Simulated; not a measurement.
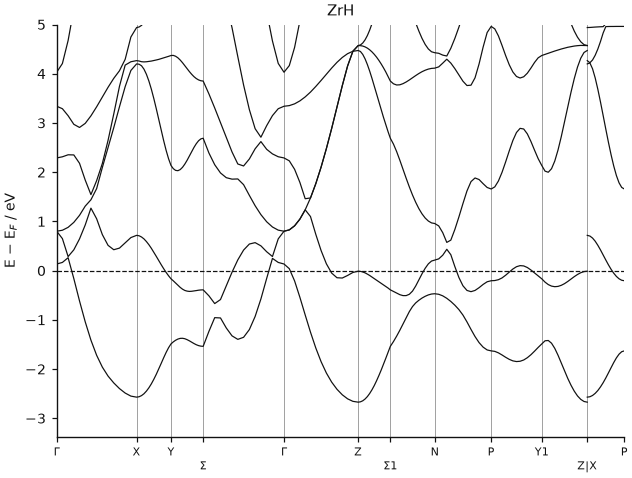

What does this figure show?

Band structure of tetragonally strained zincblende ZrH, space group I-4m2 (No. 119), 2 atoms in the primitive cell (a = 3.288 Å, c = 5.009 Å (tetragonal axes)). Method: LDA, Zr d U = 1 eV, built-in PAW, no spin polarisation, no spin-orbit coupling, 11×11×11 k mesh, 420 eV cutoff, Fermi-Dirac smearing of 0.05 eV. Energies are counted from the Fermi level.

A metal: 2 bands cross the Fermi level along this path. At Y the nearest levels lie 0.17 eV below and 2.14 eV above the Fermi level.

The PAW data sets were made with another functional. The cell is at −6 GPa in this functional. The cell comes from a database of computed structures, and whether it is the stable form of this composition wasn't checked. In reduced coordinates of the cell that was run, X is (0, 0, 0.5), Y is (−0.215, 0.215, 0.5), Σ is (−0.358, 0.358, 0.358), Z is (0.5, 0.5, −0.5), Σ1 is (0.358, 0.642, −0.358), N is (0, 0.5, 0), P is (0.25, 0.25, 0.25) and Y1 is (0.5, 0.5, −0.215).

The LDA+U band structure behind this (2 atoms in its input) took 3.8 s (wall time) on 2 threads of Intel Xeon Platinum 8259CL (Skylake/Cascade Lake), with a peak memory of 0.4 GiB. The host was shared with other jobs. The program was a development build.
